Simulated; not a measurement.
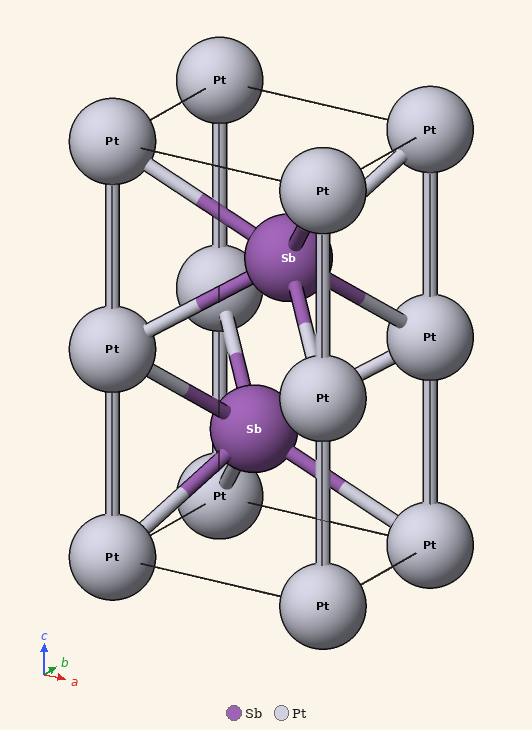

This ball-and-stick model is shown slightly off an axis. Thin lines show the conventional unit cell, with boundary atoms drawn in all their periodic places.

SbPt, nickel arsenide (NiAs) type, space group P6_3/mmc (No. 194), a = 4.227 Å, b = 4.227 Å, c = 5.547 Å, α = 90.00°, β = 90.00°, γ = 120.00°. The model was built from a structure as deposited in the Crystallography Open Database. Earlier steps of the study may have refined or changed the cell and positions. A calculation with the program used it as input.

This one geometry was computed with an electronic-structure code (DFT, plane waves, PAW) at four levels of theory: PBE with spin-orbit coupling, LDA, PBE and r2SCAN.

Q: Which level gives the highest pressure at this volume, and what does that say about its equilibrium volume?

A: Highest: PBE with spin-orbit coupling (-0.1 GPa) and PBE (0.0 GPa), which points to the largest equilibrium volume. Lowest, with the smallest volume: LDA (-7.9 GPa). Levels within 0.5 GPa of each other can't be told apart.

Q: How does the band gap change with the level of theory?

A: All levels give a metal.

Q: Collect the results in a table.

A:
| level | cutoff (eV) | k-mesh of the run's cell | gap (eV) | pressure (GPa) |
| --- | --- | --- | --- | --- |
| PBE with spin-orbit coupling | 420 | 12×12×8 | metal | -0.1 |
| LDA | 420 | 12×12×8 | metal | -7.9 |
| PBE | 420 | 12×12×8 | metal | 0.0 |
| r2SCAN | 500 | 12×12×8 | metal | -3.4 |

Gaps are taken on the k-mesh, the band path or extra points of each run.

Wall times with 4 atoms in the input: LDA single point, 63 s; PBE single point, 65 s; r2SCAN single point, 1.8 min; PBE single point with spin-orbit coupling, 2.7 min. They ran on one thread of Intel Xeon Platinum 8488C (Sapphire Rapids). Launch command: `dft run input.yaml --threads 1 --pin off --max-ram 2560MiB --backend cpu --events-out ev --progress --plain --runs-dir out`. This isn't a like-for-like benchmark. The hosts were shared, so the times are rough. The program was a development build.
